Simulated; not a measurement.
# Geometry relaxation of C (part 3 of 3)

C (slab, 24 atoms in the cell); DFT PBEsol, scalar-relativistic, plane waves, PAW; cutoff 420 eV, 14×3×1 k-mesh, Gaussian smearing of 0.1 eV. The structure derives from an entry of the Crystallography Open Database. The run did not end well. It belongs to a series of runs on one base structure; here: (1 0 1) slab, atoms relaxed.

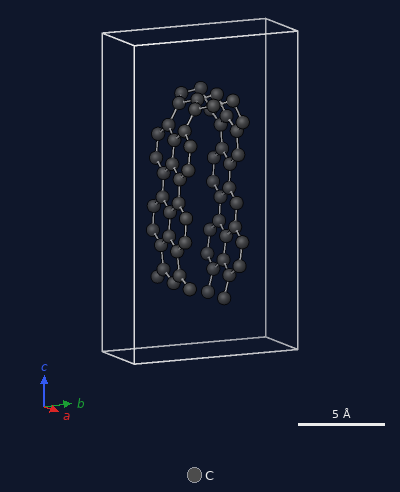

The geometry at step 8 of the log (ball-and-stick view of the 2 repeat of the cell, with the vacuum cut short, seen slightly off an axis).

### Trajectory as extended XYZ, continued
```
24
Lattice="2.4589 0.0000 0.0000 -1.2295 11.1573 0.0000 0.0000 0.0000 27.2724" Properties=species:S:1:pos:R:3:forces:R:3 step=4 energy=-5904.50923
C     1.2295    1.5527    7.5808    0.0000  -0.2180  -0.3651
C     1.2295    9.7904    8.4664   -0.0001   0.1162  -0.0477
C     1.2295    1.7983    8.9300    0.0000   0.1061   0.4970
C     0.0000    9.7103    9.0851    0.0001   0.0420   0.3821
C     0.0000    1.9089    9.6543    0.0000  -0.0111  -0.1391
C     0.0000    9.6215   10.5562    0.0000   0.0191  -0.1425
C     0.0000    2.0663   11.0509    0.0000   0.0002   0.0166
C     1.2295    9.6252   11.2597    0.0000  -0.0191  -0.1734
C     1.2295    2.1251   11.7646    0.0000   0.0183  -0.0267
C     1.2295    9.6855   12.6866    0.0000  -0.0459   0.0290
C     1.2295    2.2176   13.1725    0.0000   0.0211   0.0430
C     0.0000    9.7286   13.3930    0.0000  -0.0182  -0.0394
C     0.0000    2.2544   13.8868    0.0000   0.0152  -0.0478
C     0.0000    9.8303   14.8134    0.0000  -0.0319   0.0380
C     0.0000    2.3000   15.2974    0.0000   0.0109   0.1030
C     1.2295    9.8899   15.5185    0.0000   0.0063   0.0398
C     1.2295    2.3083   16.0149    0.0000  -0.0290  -0.0845
C     1.2295   10.0520   16.9370    0.0000   0.0234   0.1327
C     1.2295    2.2705   17.4221    0.0000   0.0623   0.2883
C     0.0000   10.1668   17.6304    0.0000  -0.1386   0.5372
C     0.0000    2.2163   18.1583    0.0000  -0.0181  -0.7078
C     0.0000   10.5258   19.0632   -0.0001  -0.3830  -1.0262
C     0.0000    2.0779   19.5291    0.0000  -0.9572   0.7166
C     1.2295   10.7325   19.6486    0.0000   1.4299  -0.0257
24
Lattice="2.4589 0.0000 0.0000 -1.2295 11.1573 0.0000 0.0000 0.0000 27.2724" Properties=species:S:1:pos:R:3:forces:R:3 step=5 energy=-5905.19132
C     1.2295    1.5191    7.5829    0.0000  -0.2049  -0.2116
C     1.2295    9.8217    8.4796    0.0000   0.1831  -0.4020
C     1.2295    1.7927    8.9322    0.0000   0.0756   0.4508
C     0.0000    9.7292    9.0872    0.0000  -0.0106   0.6650
C     0.0000    1.9095    9.6572    0.0000  -0.0352  -0.3299
C     0.0000    9.6213   10.5573    0.0000   0.0095  -0.2315
C     0.0000    2.0706   11.0525    0.0000   0.0265   0.1818
C     1.2295    9.6207   11.2577    0.0000   0.0031   0.0685
C     1.2295    2.1298   11.7674    0.0000   0.0100  -0.1477
C     1.2295    9.6781   12.6874    0.0000  -0.0366  -0.0685
C     1.2295    2.2228   13.1757    0.0000   0.0347   0.1838
C     0.0000    9.7217   13.3937    0.0000  -0.0390   0.0781
C     0.0000    2.2603   13.8912    0.0000   0.0139  -0.1765
C     0.0000    9.8196   14.8168    0.0000  -0.0644  -0.0872
C     0.0000    2.3058   15.3032    0.0000   0.0391   0.2608
C     1.2295    9.8749   15.5223    0.0000   0.0312   0.1437
C     1.2295    2.3134   16.0222    0.0000  -0.0054  -0.2817
C     1.2295   10.0302   16.9433    0.0000  -0.0991  -0.2108
C     1.2295    2.2577   17.4314    0.0000   0.0460   0.6713
C     0.0000   10.1457   17.6342    0.0000  -0.3350   0.8597
C     0.0000    2.1708   18.1684    0.0000  -0.2394  -0.7575
C     0.0000   10.5985   19.0347    0.0001  -0.9043  -1.8172
C     0.0000    1.9270   19.5426    0.0000  -2.0550   0.9104
C     1.2295   10.9142   19.5789   -0.0001   3.5549   0.2482
24
Lattice="2.4589 0.0000 0.0000 -1.2295 11.1573 0.0000 0.0000 0.0000 27.2724" Properties=species:S:1:pos:R:3:forces:R:3 step=6 energy=-5906.38534
C     1.2295    1.5023    7.5807    0.0000  -0.1698   0.0426
C     1.2295    9.8362    8.4817    0.0000   0.2509  -0.4253
C     1.2295    1.7913    8.9366    0.0000  -0.0301   0.0863
C     0.0000    9.7367    9.0945    0.0000  -0.0125   0.5373
C     0.0000    1.9100    9.6558    0.0000  -0.0185  -0.2042
C     0.0000    9.6215   10.5563    0.0000  -0.0141  -0.1484
C     0.0000    2.0723   11.0543    0.0000   0.0388   0.1563
C     1.2295    9.6198   11.2571    0.0000   0.0002   0.1919
C     1.2295    2.1318   11.7677    0.0000   0.0092  -0.1212
C     1.2295    9.6749   12.6873    0.0000  -0.0223  -0.0830
C     1.2295    2.2252   13.1788    0.0000   0.0317   0.1725
C     0.0000    9.7183   13.3948    0.0000  -0.0316   0.1034
C     0.0000    2.2626   13.8927    0.0000   0.0155  -0.1027
C     0.0000    9.8157   14.8185    0.0000  -0.0314  -0.0562
C     0.0000    2.3090   15.3097    0.0000   0.0403   0.2420
C     1.2295    9.8715   15.5265    0.0000  -0.0397   0.1880
C     1.2295    2.3164   16.0271    0.0000   0.0524  -0.1151
C     1.2295   10.0134   16.9493    0.0000  -0.3296  -0.1748
C     1.2295    2.2540   17.4474    0.0000  -0.0805   0.5280
C     0.0000   10.1121   17.6500    0.0000  -0.2877   0.4724
C     0.0000    2.1352   18.1756    0.0000  -0.3077  -0.2289
C     0.0000   10.6306   19.0053    0.0000   0.0624  -0.7274
C     0.0000    1.7991   19.5649    0.0000  -3.3703   0.3511
C     1.2295   11.0953   19.5074    0.0000   4.2451  -0.6872
24
Lattice="2.4589 0.0000 0.0000 -1.2295 11.1573 0.0000 0.0000 0.0000 27.2724" Properties=species:S:1:pos:R:3:forces:R:3 step=7 energy=-5907.69664
C     1.2295    1.4848    7.5822    0.0000  -0.1754   0.0866
C     1.2295    9.8553    8.4827    0.0000   0.2890  -0.4001
C     1.2295    1.7875    8.9379    0.0000  -0.0615   0.0240
C     0.0000    9.7450    9.0996    0.0000  -0.0003   0.4908
C     0.0000    1.9103    9.6549    0.0000  -0.0161  -0.1045
C     0.0000    9.6203   10.5577    0.0000  -0.0168  -0.1237
C     0.0000    2.0748   11.0564    0.0000   0.0368   0.0853
C     1.2295    9.6185   11.2598    0.0000  -0.0155   0.1964
C     1.2295    2.1339   11.7690    0.0000   0.0182  -0.0359
C     1.2295    9.6729   12.6891    0.0000  -0.0156  -0.0469
C     1.2295    2.2277   13.1837    0.0000   0.0272   0.1139
C     0.0000    9.7160   13.3980    0.0000  -0.0020   0.1377
C     0.0000    2.2653   13.8971    0.0000   0.0284   0.0104
C     0.0000    9.8113   14.8225    0.0000  -0.0587  -0.0419
C     0.0000    2.3131   15.3191    0.0000   0.0627   0.1728
C     1.2295    9.8610   15.5334    0.0000  -0.1728   0.1927
C     1.2295    2.3213   16.0366    0.0000   0.0280   0.0431
C     1.2295    9.9863   16.9576    0.0000  -0.3570  -0.0912
C     1.2295    2.2439   17.4653    0.0000  -0.1745   0.3724
C     0.0000   10.0889   17.6642    0.0000   0.1450   0.3793
C     0.0000    2.0957   18.1872    0.0000   0.0855   0.0499
C     0.0000   10.7004   18.9789    0.0001   0.0563  -0.4683
C     0.0000    1.6546   19.5726    0.0000  -2.6534  -0.4160
C     1.2295   11.2662   19.4144   -0.0001   2.9418  -0.6270
24
Lattice="2.4589 0.0000 0.0000 -1.2295 11.1573 0.0000 0.0000 0.0000 27.2724" Properties=species:S:1:pos:R:3:forces:R:3 step=8 energy=-5907.42267 accepted=F
C     1.2295    1.4421    7.5961    0.0000  -0.2301   0.0321
C     1.2295    9.9075    8.4832    0.0000   0.2962  -0.0480
C     1.2295    1.7722    8.9451    0.0000  -0.0617   0.0803
C     0.0000    9.7686    9.1133    0.0000   0.0724   0.1964
C     0.0000    1.9068    9.6587    0.0000  -0.0132   0.0721
C     0.0000    9.6186   10.5650    0.0000  -0.0171  -0.0141
C     0.0000    2.0813   11.0640    0.0000   0.0215  -0.0020
C     1.2295    9.6147   11.2726    0.0000  -0.0118   0.0304
C     1.2295    2.1406   11.7774    0.0000   0.0338   0.0771
C     1.2295    9.6689   12.6998    0.0000  -0.0138   0.0230
C     1.2295    2.2352   13.1976    0.0000   0.0320   0.0047
C     0.0000    9.7097   13.4117    0.0000  -0.0405   0.0297
C     0.0000    2.2743   13.9117    0.0000   0.0293   0.0561
C     0.0000    9.7841   14.8344    0.0000  -0.1629   0.0316
C     0.0000    2.3258   15.3381    0.0000   0.0210   0.0104
C     1.2295    9.8147   15.5497    0.0000  -0.1925   0.0417
C     1.2295    2.3322   16.0543    0.0000   0.1109  -0.0351
C     1.2295    9.9441   16.9671    0.0000  -0.1512  -0.0946
C     1.2295    2.2465   17.4829    0.0000   0.2279   0.0573
C     0.0000   10.0938   17.6715    0.0000   0.0925  -0.2259
C     0.0000    2.1091   18.1936    0.0000   0.0231   0.1971
C     0.0000   10.7604   18.9312    0.0000  -0.4062  -0.3891
C     0.0000    1.4899   19.5131    0.0000   8.9716   0.8682
C     1.2295   11.4141   19.2876    0.0001  -8.6311  -0.9953
24
Lattice="2.4589 0.0000 0.0000 -1.2295 11.1573 0.0000 0.0000 0.0000 27.2724" Properties=species:S:1:pos:R:3:forces:R:3 step=9 energy=-5907.99883
C     1.2295    1.4537    7.5920    0.0000  -0.2140   0.0463
C     1.2295    9.8919    8.4815    0.0000   0.2914  -0.1461
C     1.2295    1.7766    8.9427    0.0000  -0.0677   0.0562
C     0.0000    9.7604    9.1093    0.0000   0.0612   0.2494
C     0.0000    1.9076    9.6571    0.0000  -0.0117   0.0223
C     0.0000    9.6186   10.5617    0.0000  -0.0194  -0.0516
C     0.0000    2.0791   11.0610    0.0000   0.0266   0.0232
C     1.2295    9.6157   11.2674    0.0000  -0.0187   0.0781
C     1.2295    2.1384   11.7741    0.0000   0.0292   0.0405
C     1.2295    9.6701   12.6942    0.0000  -0.0139   0.0034
C     1.2295    2.2324   13.1923    0.0000   0.0271   0.0426
C     0.0000    9.7117   13.4046    0.0000  -0.0260   0.0535
C     0.0000    2.2706   13.9062    0.0000   0.0344   0.0645
C     0.0000    9.7935   14.8269    0.0000  -0.1235   0.0001
C     0.0000    2.3205   15.3314    0.0000   0.0360   0.0555
C     1.2295    9.8303   15.5398    0.0000  -0.1840   0.0209
C     1.2295    2.3282   16.0483    0.0000   0.0342   0.0824
C     1.2295    9.9520   16.9574    0.0000  -0.2039  -0.0083
C     1.2295    2.2480   17.4792    0.0000   0.1325  -0.0250
C     0.0000   10.0823   17.6617    0.0000  -0.1133  -0.0776
C     0.0000    2.1137   18.1946    0.0000   0.0201  -0.0166
C     0.0000   10.7174   18.9437    0.0000   0.4237  -0.1313
C     0.0000    1.6165   19.5521    0.0000  -1.2263  -0.2030
C     1.2295   11.3257   19.3407    0.0000   1.1060  -0.1794
24
Lattice="2.4589 0.0000 0.0000 -1.2295 11.1573 0.0000 0.0000 0.0000 27.2724" Properties=species:S:1:pos:R:3:forces:R:3 step=10 energy=-5908.14973
C     1.2295    1.3719    7.6190    0.0000  -0.2881   0.0974
C     1.2295    9.9888    8.4921    0.0000   0.4143  -0.0481
C     1.2295    1.7437    8.9597    0.0000  -0.0958   0.0658
C     0.0000    9.8148    9.1221    0.0000   0.0888   0.1366
C     0.0000    1.8948    9.6704    0.0000  -0.0286  -0.0260
C     0.0000    9.6217   10.5647    0.0000  -0.0392  -0.0293
C     0.0000    2.0872   11.0719    0.0000   0.0279   0.0165
C     1.2295    9.6092   11.2718    0.0000  -0.0161  -0.0041
C     1.2295    2.1498   11.7849    0.0000   0.0344   0.0213
C     1.2295    9.6520   12.6963    0.0000  -0.0475   0.0124
C     1.2295    2.2461   13.2024    0.0000   0.0285   0.0097
C     0.0000    9.6845   13.4066    0.0000  -0.0791  -0.0277
C     0.0000    2.2854   13.9157    0.0000   0.0359   0.0119
C     0.0000    9.7397   14.8261    0.0000  -0.1372   0.0305
C     0.0000    2.3421   15.3382    0.0000   0.0762   0.0007
C     1.2295    9.7665   15.5379    0.0000  -0.1547  -0.0420
C     1.2295    2.3575   16.0525    0.0000   0.0747  -0.0208
C     1.2295    9.9029   16.9496    0.0000  -0.0444   0.1228
C     1.2295    2.2877   17.4781    0.0000   0.0017   0.0897
C     0.0000   10.0652   17.6475    0.0000  -0.0313   0.0498
C     0.0000    2.1364   18.1876    0.0000   0.1581   0.1276
C     0.0000   10.7513   18.9042    0.0000  -0.0355  -0.2459
C     0.0000    1.5904   19.5273    0.0000   0.6821  -0.0693
C     1.2295   11.3657   19.2932    0.0000  -0.6257  -0.2764
24
Lattice="2.4589 0.0000 0.0000 -1.2295 11.1573 0.0000 0.0000 0.0000 27.2724" Properties=species:S:1:pos:R:3:forces:R:3 step=11 energy=-5908.35413
C     1.2295    1.2490    7.6558    0.0000  -0.5009  -0.0197
C     1.2295   10.1358    8.5130    0.0000   0.7131  -0.1638
C     1.2295    1.6924    8.9772    0.0000  -0.0975   0.2762
C     0.0000    9.8979    9.1317    0.0000   0.0393   0.3516
C     0.0000    1.8727    9.6809    0.0000  -0.0349  -0.1041
C     0.0000    9.6252   10.5625    0.0000  -0.0673  -0.1358
C     0.0000    2.0969   11.0782    0.0000   0.0405   0.0293
C     1.2295    9.5958   11.2697    0.0000  -0.0288  -0.0083
C     1.2295    2.1654   11.7909    0.0000   0.0424  -0.0109
C     1.2295    9.6175   12.6944    0.0000  -0.0772  -0.0208
C     1.2295    2.2664   13.2077    0.0000   0.0403   0.0130
C     0.0000    9.6405   13.4044    0.0000  -0.1036  -0.0083
C     0.0000    2.3081   13.9206    0.0000   0.0503   0.0005
C     0.0000    9.6794   14.8244    0.0000  -0.1249  -0.0186
C     0.0000    2.3730   15.3419    0.0000   0.0587  -0.0016
C     1.2295    9.7048   15.5349    0.0000  -0.1262  -0.0018
C     1.2295    2.3916   16.0558    0.0000   0.0844   0.0029
C     1.2295    9.8608   16.9449    0.0000  -0.1044  -0.0337
C     1.2295    2.3252   17.4811    0.0000   0.1280   0.0065
C     0.0000   10.0392   17.6353    0.0000  -0.0351  -0.0314
C     0.0000    2.1778   18.1901    0.0000   0.0209  -0.0139
C     0.0000   10.7619   18.8646    0.0000  -0.0273  -0.0943
C     0.0000    1.6051   19.5106    0.0000   0.2665   0.0575
C     1.2295   11.3728   19.2492    0.0000  -0.1553  -0.0673
```

This output came from the following input.

### The input
```yaml
crystal:
  lattice:
    - [2.4589175861, 0.0, 0.0]
    - [-1.2294587931, 11.1573276152, 0.0]
    - [0.0, 0.0, 27.2724367396]
  atoms:
    - { symbol: C, position: [0.5828026457, 0.1656052915, 0.2750029296] }
    - { symbol: C, position: [0.9232685969, 0.8465371937, 0.3094044241] }
    - { symbol: C, position: [0.5868345591, 0.1736691182, 0.3269529247] }
    - { symbol: C, position: [0.4253079261, 0.8506158522, 0.3353782025] }
    - { symbol: C, position: [0.0888738884, 0.1777477767, 0.3529267032] }
    - { symbol: C, position: [0.4293398395, 0.858679679, 0.3873281976] }
    - { symbol: C, position: [0.0929058017, 0.1858116034, 0.4048766983] }
    - { symbol: C, position: [0.9313791687, 0.8627583375, 0.4133019761] }
    - { symbol: C, position: [0.594945131, 0.1898902619, 0.4308504767] }
    - { symbol: C, position: [0.9354110821, 0.8708221642, 0.4652519712] }
    - { symbol: C, position: [0.5989770443, 0.1979540886, 0.4828004719] }
    - { symbol: C, position: [0.4374504113, 0.8749008227, 0.4912257497] }
    - { symbol: C, position: [0.1010163736, 0.2020327472, 0.5087742503] }
    - { symbol: C, position: [0.4414823247, 0.8829646494, 0.5431757448] }
    - { symbol: C, position: [0.1050482869, 0.2100965739, 0.5607242455] }
    - { symbol: C, position: [0.943521654, 0.8870433079, 0.5691495233] }
    - { symbol: C, position: [0.6070876162, 0.2141752324, 0.5866980239] }
    - { symbol: C, position: [0.9475535673, 0.8951071346, 0.6210995184] }
    - { symbol: C, position: [0.6111195295, 0.2222390591, 0.6386480191] }
    - { symbol: C, position: [0.4495928966, 0.8991857931, 0.6470732968] }
    - { symbol: C, position: [0.1131588588, 0.2263177176, 0.6646217975] }
    - { symbol: C, position: [0.4536248099, 0.9072496199, 0.699023292] }
    - { symbol: C, position: [0.1171907722, 0.2343815443, 0.7165717926] }
    - { symbol: C, position: [0.9556641392, 0.9113282784, 0.7249970704] }
basis:
  ecutwfc: 420
kpoints:
  mp_grid: { grid: [14, 3, 1] }
hamiltonian:
  xc: pbesol
scf:
  occupations: { method: gaussian, width: 0.1 }
output:
  forces: true
  eigenvalues: true
relax:
  adjacent_minimum: "off"
  f_tol: 0.02
  max_steps: 60
efield:
  axis: 3
  dipole_correction: true
  ramp_width: 0.04
```

Launch command:
```bash
dft run input.yaml --threads 2 --pin off --max-ram 5120MiB --backend cpu --events-out ev --progress --plain --runs-dir out
```

### Outcome

- outcome: stopped at the time limit
- hardware: 2 threads of Arm Neoverse V1, 24 GiB of memory available, shared host
- wall time: 24 min (CPU time 48 min)
- peak memory: 1.5 GiB

### Diagnosis

The run was cut off by its time limit, so the output is incomplete. The program warns: the k-point mesh lowers the symmetry that the run can use.
